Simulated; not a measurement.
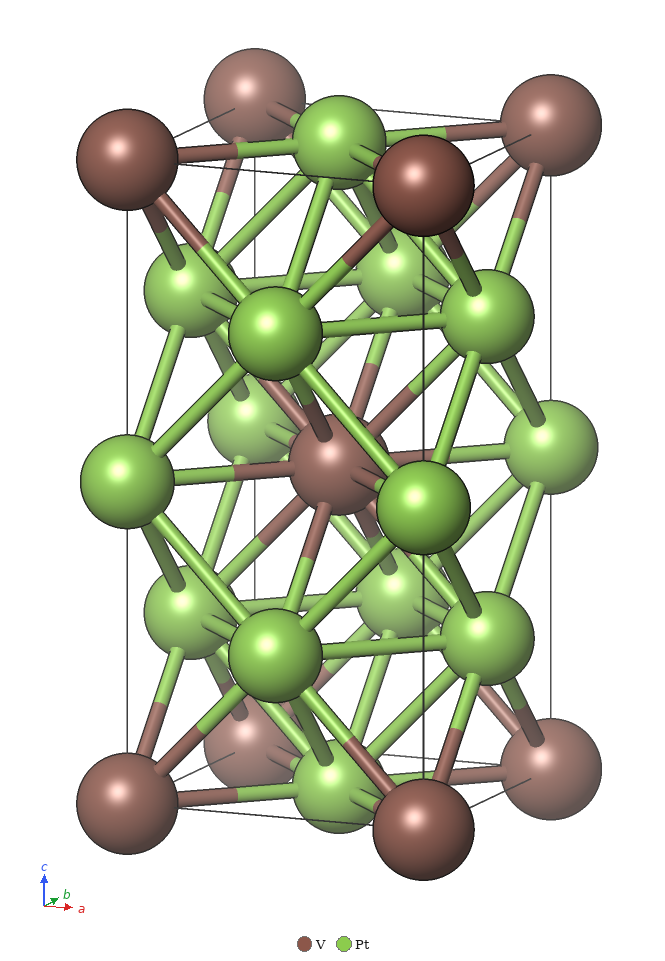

Drawn in the ball-and-stick manner and seen slightly off an axis. The frame is the conventional unit cell; atoms at its boundary are shown with their periodic copies. Cell: a = 3.886 Å, b = 3.886 Å, c = 7.929 Å, α = 90.00°, β = 90.00°, γ = 90.00°.

Notes on the structure:

- The stoichiometry is VPt3.
- The structure has I4/mmm (No. 139) symmetry and a body-centred tetragonal lattice.
- Content of the cell: 2 V, 6 Pt (Z = 2).
- V is linked to twelve Pt in a cuboctahedral arrangement at about 2.7 Å. Each Pt is bonded to eight Pt and four V in a cuboctahedral arrangement (about 2.8 Å to Pt, 2.8 Å to V).
- The bonds build a three-dimensional framework.

Origin of the cell: a structure as deposited in the Crystallography Open Database. Earlier steps of the study may have refined or changed the cell and positions. It went into a calculation with the program.

The run behind this (4 atoms in its input, 2 SCF iterations) took 4.1 min of wall time on one thread of Intel Xeon Platinum 8488C (Sapphire Rapids). The host was shared, and the program was a development build.
